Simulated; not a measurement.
## Run report: AlC₃₅ (charge −1), field-gradient calculation (part 1 of 2)

System: AlC₃₅ (defect cell, 36 atoms in the cell, total charge −1).
Method: DFT, LDA, plane waves, PAW, no spin polarisation.

The structure derives from an entry of the Crystallography Open Database. Figures and captions count atoms from 1; the log counts them from 0 in places.

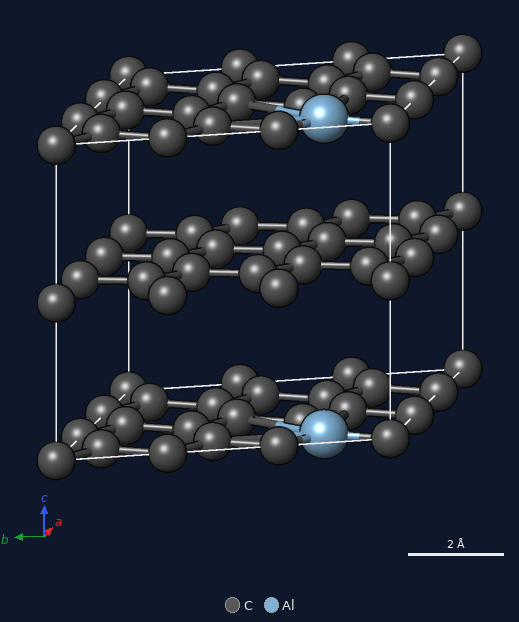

Fig. 1: The structure as given in the input (ball-and-stick view of the cell of the calculation, seen at an oblique angle).

**Summary**

| quantity | value |
| --- | --- |
| outcome | converged |
| electrons treated | 152 |
| free energy | −10887.0182 eV |
| Fermi energy | 6.773 eV |
| pressure | 10.71 GPa |
| field gradient V_zz (10²¹ V/m²) | C −5.97, C −5.97, C 3.27, C 2.56, C −5.97, C 2.56, C 2.56, C 3.27 (the first 8 of 36 sites) |
| largest force (length of the vector) | 25.509 eV/Å |
| hardware | 1 thread of Arm Neoverse V2, 24 GiB of memory available, shared host |
| wall time | 82 s |
| peak memory | 0.92 GiB |

**Notes**

Settings chosen away from the usual ones: hamiltonian.pseudopotentials = {"kind": "paw", "source": "dft"}, hamiltonian.xc = "lda", basis.ecutwfc = "51.4 Ry". The program warns: the cutoff is below the recommended one.

**Input file**
```yaml
crystal:
  lattice:
    - [7.41, 0.0, 0.0]
    - [-3.705, 6.4172482419, 0.0]
    - [0.0, 0.0, 6.79]
  atoms:
    - { symbol: C, position: [0.0, 0.0, 0.0] }
    - { symbol: C, position: [0.0, 0.3333333333, 0.0] }
    - { symbol: C, position: [0.0, 0.6666666667, 0.0] }
    - { symbol: C, position: [0.3333333333, 0.0, 0.0] }
    - { symbol: C, position: [0.3333333333, 0.3333333333, 0.0] }
    - { symbol: C, position: [0.3333333333, 0.6666666667, 0.0] }
    - { symbol: C, position: [0.6666666667, 0.0, 0.0] }
    - { symbol: C, position: [0.6666666667, 0.3333333333, 0.0] }
    - { symbol: C, position: [0.6666666667, 0.6666666667, 0.0] }
    - { symbol: C, position: [0.0, 0.0, 0.5] }
    - { symbol: C, position: [0.0, 0.3333333333, 0.5] }
    - { symbol: C, position: [0.0, 0.6666666667, 0.5] }
    - { symbol: C, position: [0.3333333333, 0.0, 0.5] }
    - { symbol: C, position: [0.3333333333, 0.3333333333, 0.5] }
    - { symbol: C, position: [0.3333333333, 0.6666666667, 0.5] }
    - { symbol: C, position: [0.6666666667, 0.0, 0.5] }
    - { symbol: C, position: [0.6666666667, 0.3333333333, 0.5] }
    - { symbol: C, position: [0.6666666667, 0.6666666667, 0.5] }
    - { symbol: Al, position: [0.1111111111, 0.2222222222, 0.005] }
    - { symbol: C, position: [0.1111111111, 0.5555555556, 0.005] }
    - { symbol: C, position: [0.1111111111, 0.8888888889, 0.005] }
    - { symbol: C, position: [0.4444444444, 0.2222222222, 0.005] }
    - { symbol: C, position: [0.4444444444, 0.5555555556, 0.005] }
    - { symbol: C, position: [0.4444444444, 0.8888888889, 0.005] }
    - { symbol: C, position: [0.7777777778, 0.2222222222, 0.005] }
    - { symbol: C, position: [0.7777777778, 0.5555555556, 0.005] }
    - { symbol: C, position: [0.7777777778, 0.8888888889, 0.005] }
    - { symbol: C, position: [0.2222222222, 0.1111111111, 0.505] }
    - { symbol: C, position: [0.2222222222, 0.4444444444, 0.505] }
    - { symbol: C, position: [0.2222222222, 0.7777777778, 0.505] }
    - { symbol: C, position: [0.5555555556, 0.1111111111, 0.505] }
    - { symbol: C, position: [0.5555555556, 0.4444444444, 0.505] }
    - { symbol: C, position: [0.5555555556, 0.7777777778, 0.505] }
    - { symbol: C, position: [0.8888888889, 0.1111111111, 0.505] }
    - { symbol: C, position: [0.8888888889, 0.4444444444, 0.505] }
    - { symbol: C, position: [0.8888888889, 0.7777777778, 0.505] }
total_charge: -1
kpoints:
  mp_grid: { grid: [3, 3, 3] }
scf:
  occupations: { method: fermi_dirac, width: 0.01 }
hamiltonian:
  xc: lda
  pseudopotentials: { kind: paw, source: dft }
output:
  forces: true
  stress: true
  populations: true
  efg: { quadrupole_moments_barn: { Al: 0.1466 }, contact_densities: true }
  write_density: true
  write_potential: true
  elf: true
  volumetric_format: npy
basis:
  ecutwfc: "51.4 Ry"
```

Launched with:
```bash
dft run input.yaml --threads 1 --pin off --max-ram 2560MiB --backend cpu --events-out ev --progress --plain --runs-dir out
```

**Log**
```
Warning: basis.ecutwfc = 699.3326265218916 eV is below the records' recommended 900 eV, and the density's cutoff is lower with it unless basis.ecutrho_ratio is high enough to keep the records' density cutoff: compare with a run at a higher cutoff
Engine: dft, aarch64-unknown-linux-gnu
Pseudopotentials: kind: paw
Pseudopotential: C, paw, valence charge 4, recommended cutoff 820 eV (normal), C.paw
Pseudopotential: Al, paw, valence charge 11, recommended cutoff 900 eV (normal), Al.paw
Functional definition: SPW92
  exchange = slater_x
  correlation = pw_c
Crystal: 36 atoms, lattice volume = 322.877 Å³
Basis set: ecut = 699.3326265218916 eV, 13577 PW (Γ)
Bands: 112, of which v1, the nominal top of the filled ones, is band 76 counted from 1 (75 counted from 0)
Symmetry: 6 space group operations
Space group: P3m1 (ITA 156), of the structure as read, at distance tolerance 6.9e-5 Å
k-points: 7 of 27 (time reversal used)
Non-local potential: C, projectors of the file, l = 0: 2, l = 1: 2
Non-local potential: Al, projectors of the file, l = 0: 2, l = 1: 2, l = 2: 1
PAW form: soft (Blöchl's): semilocal exchange-correlation on the pseudo side does not see the compensation charge
PAW frozen core: C, regenerated for the run's functional, and the local potential with it (the file was generated under x = pbe(κ = 0.804, μ = 0.2195149727645171), c = pbe(β = 0.06672455060314922))
PAW frozen core: Al, regenerated for the run's functional, and the local potential with it (the file was generated under x = pbe(κ = 0.804, μ = 0.2195149727645171), c = pbe(β = 0.06672455060314922))
PAW one-centre angular grid: C, 110 points (default); XC on 64 Gauss nodes
PAW one-centre angular grid: Al, 110 points (default); XC on 64 Gauss nodes
Initial density: superposition of atomic densities (chi_scale 0.1, normalization cell), built separately for each of the 2 bonded fragments (scf.initial_density.interfragment_charge_transfer: auto; true builds it for the cell as a whole; a typed value also counts as a typed key of the start: scf.initial_density.chi_scale says what that changes, if anything)
Initial wavefunctions: pseudopotential atomic-orbital guess
Functional: x = slater, c = lda
SCF iter   1: F=—  HF=-10918.507614 eV  |F-HF|=—  |Δ(HF+E_count)|=         —  Δρ=1.52e-1  dr2=8.25e1  ethr=3.10e-3  ⟨swp⟩=7.3  Hψ=4377  notcnv=0  defer=122
preconditioner: auto → Kerker (q_TF=auto, 2.406 Å⁻¹)  [metal: Δε(μ)=0.019 eV  Ē_g=15.794 eV  σ=0.010 eV  W_gap=0.41  n_scr=70 (ndim 8)  ℏωp=24.8 eV  f_vac=0.000  D(μ)=8.84/eV (n_scr^D=70)]
SCF iter   2: F=—  HF=-10898.321051 eV  |F-HF|=—  |Δ(HF+E_count)|=    2.02e1  Δρ=8.07e-2  dr2=2.93e1  ethr=3.10e-3  ⟨swp⟩=3.0  Hψ=1558  notcnv=0  defer=192
SCF iter   3: F=—  HF=-10887.529244 eV  |F-HF|=—  |Δ(HF+E_count)|=    1.08e1  Δρ=1.39e-2  dr2=1.46e0  ethr=3.10e-3  ⟨swp⟩=3.3  Hψ=1561  notcnv=0  defer=198
SCF iter   4: F=—  HF=-10887.071991 eV  |F-HF|=—  |Δ(HF+E_count)|=   4.57e-1  Δρ=5.21e-3  dr2=2.26e-1  ethr=9.61e-4  ⟨swp⟩=2.0  Hψ=1055  notcnv=0  defer=199
SCF iter   5: F=—  HF=-10887.027787 eV  |F-HF|=—  |Δ(HF+E_count)|=   4.42e-2  Δρ=1.70e-3  dr2=3.76e-2  ethr=1.49e-4  ⟨swp⟩=3.1  Hψ=1039  notcnv=0  defer=199
SCF iter   6: F=—  HF=-10887.021680 eV  |F-HF|=—  |Δ(HF+E_count)|=   6.11e-3  Δρ=8.02e-4  dr2=1.01e-2  ethr=2.48e-5  ⟨swp⟩=3.6  Hψ=1198  notcnv=0  defer=199
SCF iter   7: F=—  HF=-10887.018898 eV  |F-HF|=—  |Δ(HF+E_count)|=   2.78e-3  Δρ=3.50e-4  dr2=2.54e-3  ethr=6.64e-6  ⟨swp⟩=2.7  Hψ=856  notcnv=0  defer=199
SCF iter   8: F=—  HF=-10887.018046 eV  |F-HF|=—  |Δ(HF+E_count)|=   8.53e-4  Δρ=1.82e-4  dr2=4.15e-4  ethr=1.67e-6  ⟨swp⟩=2.3  Hψ=850  notcnv=0  defer=199
SCF iter   9: F=—  HF=-10887.017917 eV  |F-HF|=—  |Δ(HF+E_count)|=   1.29e-4  Δρ=7.50e-5  dr2=7.47e-5  ethr=2.73e-7  ⟨swp⟩=2.0  Hψ=941  notcnv=0  defer=199
SCF iter  10: F=—  HF=-10887.018171 eV  |F-HF|=—  |Δ(HF+E_count)|=   2.54e-4  Δρ=2.70e-5  dr2=1.05e-5  ethr=4.91e-8  ⟨swp⟩=2.0  Hψ=837  notcnv=0  defer=199
SCF iter  11: F=—  HF=-10887.018169 eV  |F-HF|=—  |Δ(HF+E_count)|=   2.24e-6  Δρ=1.03e-5  dr2=7.20e-7  ethr=6.93e-9  ⟨swp⟩=2.1  Hψ=959  notcnv=0  defer=199
SCF iter  12: F=-10887.018169 eV  HF=-10887.018169 eV  |F-HF|=3.29e-8  |Δ(HF+E_count)|=   1.68e-7  Δρ=3.13e-6  dr2=4.36e-8  ethr=6.58e-11  ⟨swp⟩=28.0  Hψ=10281  notcnv=0
SCF 1 converged in 12 iterations: F = -10887.018169 eV  dr2 = 4.36e-8
  greatest PAW one-centre occupation: 0.991 electrons in one spin orbital (limit 2), on the Al atom at site 18 (counted from 0), in its partial waves of l = 0
```

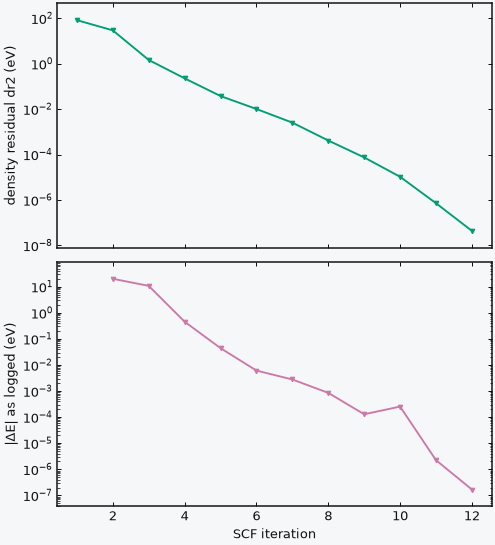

Fig. 2: Convergence of the self-consistent field: density residual dr2 and size of the energy change against the SCF iteration. The residual falls at every step.

```
SCF converged after 12 iterations
Free energy (F): -10887.018169 eV
Harris-Foulkes:  -10887.018169 eV  (|F-HF|=3.29e-8)
Internal energy: -10887.018169 eV  (E = F + TS)
E sigma→0 (E₀):  -10887.018169 eV
Fermi energy:    6.773116 eV
--- Per-component energies (eV) ---
  E_band       = -781.033568
  E_kinetic    = 3940.883181
  E_local      = -8652.398499  (includes V_loc(G=0)·N_el)
  E_nonlocal   = 1006.354457
  E_hartree    = 2691.850466
  E_xc         = -1888.820360
  E_vxc        = -2292.898461  (∫ρ·V_xc dr)
  E_paw        = -3358.140698  (= ΣΔE_a)
  E_vpaw       = -166.675375  (= ΣTr[D̂ρ^β])
  E_aug_tail   = -0.000504  (compensation charges beyond the density's cutoff)
  E_ewald      = -4629.108304
  E_core_change = 2.362094  (= ΣΔE_core)
  E_smearing   = -0.000000  (= −TS)
  E_closure    = -0.000000  (closes the sum)
  E_deformation_potential = -14.164045  (in the stress; not in F)
  Σ components = -10887.018169   (vs F -10887.018169, Δ=0.00e0)
--- Forces (eV/Å), atoms counted from 1 ---
  atom   1  C      0.00000000   -25.50872899    -0.09499958
  atom   2  C    -22.09120732    12.75436449    -0.09499958
  atom   3  C      0.34865357     0.20129523     0.65365029
  atom   4  C      0.40138686    -0.23174081     0.57490156
  atom   5  C     22.09120732    12.75436449    -0.09499958
  atom   6  C      0.00000000     0.46348162     0.57490156
  atom   7  C     -0.40138686    -0.23174081     0.57490156
  atom   8  C      0.00000000    -0.40259046     0.65365029
  atom   9  C     -0.34865357     0.20129523     0.65365029
  atom  10  C      0.00000000    -0.02382278     0.58025417
  atom  11  C     -0.02063113     0.01191139     0.58025417
  atom  12  C      0.00659505     0.00380765     0.58840685
  atom  13  C      0.00051380    -0.00029664     0.58637999
  atom  14  C      0.02063113     0.01191139     0.58025417
  atom  15  C      0.00000000     0.00059328     0.58637999
  atom  16  C     -0.00051380    -0.00029664     0.58637999
  atom  17  C      0.00000000    -0.00761531     0.58840685
  atom  18  C     -0.00659505     0.00380765     0.58840685
  atom  19  Al     0.00000000    -0.00000000     1.42710777
  atom  20  C     -0.94433141    -0.37050059    -0.59973348
  atom  21  C     -0.79302863    -0.63256469    -0.59973348
  atom  22  C      0.15130278     1.00306529    -0.59973348
  atom  23  C      0.94433141    -0.37050059    -0.59973348
  atom  24  C      0.00000000     0.00000000    -0.59963681
  atom  25  C     -0.15130278     1.00306529    -0.59973348
  atom  26  C      0.00000000     0.00000000    -0.61094052
  atom  27  C      0.79302863    -0.63256469    -0.59973348
  atom  28  C      0.00840619    -0.00485331    -0.58376552
  atom  29  C      0.00000000     0.00970663    -0.58376552
  atom  30  C     -0.00793199    -0.00457954    -0.58863515
  atom  31  C      0.00000000     0.00915907    -0.58863515
  atom  32  C     -0.01216685    -0.00702454    -0.58893992
  atom  33  C      0.00793199    -0.00457954    -0.58863515
  atom  34  C     -0.00840619    -0.00485331    -0.58376552
  atom  35  C      0.01216685    -0.00702454    -0.58893992
  atom  36  C      0.00000000     0.01404907    -0.58893992
  max |Σ_I F_I| component: 1.12e-4 eV/Å
--- Stress (GPa, compression-positive) ---
       17.114906       0.000000       0.000000
        0.000000      17.114906      -0.000000
        0.000000      -0.000000      -2.085437
  P = ⅓ Tr σ = 10.7148 GPa (107.148 kbar)
--- PAW observables at the nuclei: V_zz in 10²¹ V/m², potentials from the cell's mean, atoms counted from 1 ---
  atom   1  C  V_zz =    -5.974164   η = 0.5399   by run symmetry: allowed
            electrostatic potential = -416.089555 V   contact ρ = 853.521073 e/Å³
  atom   2  C  V_zz =    -5.974164   η = 0.5399   by run symmetry: allowed
            electrostatic potential = -416.089555 V   contact ρ = 853.521073 e/Å³
  atom   3  C  V_zz =    +3.266318   η = 0.0961   by run symmetry: allowed
            electrostatic potential = -413.103091 V   contact ρ = 851.576851 e/Å³
  atom   4  C  V_zz =    +2.556334   η = 0.0292   by run symmetry: allowed
            electrostatic potential = -413.233048 V   contact ρ = 851.403498 e/Å³
  atom   5  C  V_zz =    -5.974164   η = 0.5399   by run symmetry: allowed
            electrostatic potential = -416.089555 V   contact ρ = 853.521073 e/Å³
  atom   6  C  V_zz =    +2.556334   η = 0.0292   by run symmetry: allowed
            electrostatic potential = -413.233048 V   contact ρ = 851.403498 e/Å³
  atom   7  C  V_zz =    +2.556334   η = 0.0292   by run symmetry: allowed
            electrostatic potential = -413.233048 V   contact ρ = 851.403498 e/Å³
  atom   8  C  V_zz =    +3.266318   η = 0.0961   by run symmetry: allowed
            electrostatic potential = -413.103091 V   contact ρ = 851.576851 e/Å³
  atom   9  C  V_zz =    +3.266318   η = 0.0961   by run symmetry: allowed
            electrostatic potential = -413.103091 V   contact ρ = 851.576851 e/Å³
  atom  10  C  V_zz =    +2.958032   η = 0.0034   by run symmetry: allowed
            electrostatic potential = -412.554378 V   contact ρ = 851.422215 e/Å³
  atom  11  C  V_zz =    +2.958032   η = 0.0034   by run symmetry: allowed
            electrostatic potential = -412.554378 V   contact ρ = 851.422215 e/Å³
  atom  12  C  V_zz =    +2.951580   η = 0.0010   by run symmetry: allowed
            electrostatic potential = -412.562618 V   contact ρ = 851.412711 e/Å³
  atom  13  C  V_zz =    +2.942674   η = 0.0026   by run symmetry: allowed
            electrostatic potential = -412.561827 V   contact ρ = 851.410903 e/Å³
  atom  14  C  V_zz =    +2.958032   η = 0.0034   by run symmetry: allowed
            electrostatic potential = -412.554378 V   contact ρ = 851.422215 e/Å³
  atom  15  C  V_zz =    +2.942674   η = 0.0026   by run symmetry: allowed
            electrostatic potential = -412.561827 V   contact ρ = 851.410903 e/Å³
  atom  16  C  V_zz =    +2.942674   η = 0.0026   by run symmetry: allowed
            electrostatic potential = -412.561827 V   contact ρ = 851.410903 e/Å³
  atom  17  C  V_zz =    +2.951580   η = 0.0010   by run symmetry: allowed
            electrostatic potential = -412.562618 V   contact ρ = 851.412711 e/Å³
  atom  18  C  V_zz =    +2.951580   η = 0.0010   by run symmetry: allowed
            electrostatic potential = -412.562618 V   contact ρ = 851.412711 e/Å³
  atom  19  Al V_zz =   +22.739249   η = 0.0000   by run symmetry: allowed   C_q = +80.6055 MHz
            electrostatic potential = -1233.608510 V   contact ρ = 10038.288688 e/Å³
  atom  20  C  V_zz =    +3.692414   η = 0.1744   by run symmetry: allowed
            electrostatic potential = -413.036457 V   contact ρ = 851.688579 e/Å³
  atom  21  C  V_zz =    +3.692414   η = 0.1744   by run symmetry: allowed
            electrostatic potential = -413.036457 V   contact ρ = 851.688579 e/Å³
  atom  22  C  V_zz =    +3.692414   η = 0.1744   by run symmetry: allowed
            electrostatic potential = -413.036457 V   contact ρ = 851.688579 e/Å³
  atom  23  C  V_zz =    +3.692414   η = 0.1744   by run symmetry: allowed
            electrostatic potential = -413.036457 V   contact ρ = 851.688579 e/Å³
  atom  24  C  V_zz =    +3.308901   η = 0.0000   by run symmetry: allowed
            electrostatic potential = -412.965254 V   contact ρ = 851.504845 e/Å³
  atom  25  C  V_zz =    +3.692414   η = 0.1744   by run symmetry: allowed
            electrostatic potential = -413.036457 V   contact ρ = 851.688579 e/Å³
  atom  26  C  V_zz =    +3.228728   η = 0.0000   by run symmetry: allowed
            electrostatic potential = -412.893997 V   contact ρ = 851.525612 e/Å³
  atom  27  C  V_zz =    +3.692414   η = 0.1744   by run symmetry: allowed
            electrostatic potential = -413.036457 V   contact ρ = 851.688579 e/Å³
  atom  28  C  V_zz =    +2.621669   η = 0.0009   by run symmetry: allowed
            electrostatic potential = -412.621711 V   contact ρ = 851.322516 e/Å³
  atom  29  C  V_zz =    +2.621669   η = 0.0009   by run symmetry: allowed
            electrostatic potential = -412.621711 V   contact ρ = 851.322516 e/Å³
  atom  30  C  V_zz =    +2.595112   η = 0.0014   by run symmetry: allowed
            electrostatic potential = -412.635323 V   contact ρ = 851.311403 e/Å³
  atom  31  C  V_zz =    +2.595112   η = 0.0014   by run symmetry: allowed
            electrostatic potential = -412.635323 V   contact ρ = 851.311403 e/Å³
  atom  32  C  V_zz =    +2.583608   η = 0.0003   by run symmetry: allowed
            electrostatic potential = -412.637395 V   contact ρ = 851.308545 e/Å³
  atom  33  C  V_zz =    +2.595112   η = 0.0014   by run symmetry: allowed
            electrostatic potential = -412.635323 V   contact ρ = 851.311403 e/Å³
  atom  34  C  V_zz =    +2.621669   η = 0.0009   by run symmetry: allowed
            electrostatic potential = -412.621711 V   contact ρ = 851.322516 e/Å³
  atom  35  C  V_zz =    +2.583608   η = 0.0003   by run symmetry: allowed
            electrostatic potential = -412.637395 V   contact ρ = 851.308545 e/Å³
  atom  36  C  V_zz =    +2.583608   η = 0.0003   by run symmetry: allowed
            electrostatic potential = -412.637395 V   contact ρ = 851.308545 e/Å³
--- Band table (eV; the first three rows and the last of 7) ---
  k-point 0: bands = ["-91.3151", "-53.5311", "-53.5311", "-53.3138", "-12.6884", "-11.9314", "-10.1235", "-10.1214", "-10.1214", "-10.1103", "-10.1103", "-10.1097", "-9.6488", "-9.6009", "-9.6009", "-9.2510", "-9.2510", "-7.8410", "-5.7754", "-5.7754", "-5.7552", "-5.7552", "-5.2211", "-4.9452", "-4.9452", "-4.0419", "-3.9323", "-3.9011", "-3.2573", "-3.2573", "-2.8983", "-2.8983", "-2.8964", "-2.8914", "-2.8914", "-2.8876", "-2.3583", "-2.3583", "-2.3312", "-1.7131", "-1.5135", "-1.5135", "0.3403", "0.8577", "0.8592", "0.8592", "0.8620", "0.8620", "0.8645", "1.2708", "1.3260", "1.3293", "1.3293", "1.3416", "1.3416", "1.3435", "1.3606", "1.3606", "1.5699", "1.6030", "3.0203", "3.0203", "3.0443", "3.0702", "3.0702", "3.1324", "3.1324", "3.5888", "3.5888", "4.1145", "6.0139", "6.0139", "6.1143", "6.1143", "6.5624", "6.5624", "6.9383", "7.5237", "7.5237", "8.1187", "10.3660", "11.0901", "11.0901", "11.1466", "11.1633", "11.1633", "11.3358", "12.0018", "12.0018", "12.0816", "12.1265", "12.1265", "13.0719", "13.6822", "13.6822", "13.7024", "13.7222", "13.7222", "14.2125", "14.2125", "14.2749", "14.2821", "14.3026", "14.3026", "14.5899", "14.5899", "14.6062", "14.8385", "14.8385", "14.8616", "14.8895", "14.8895"]
```
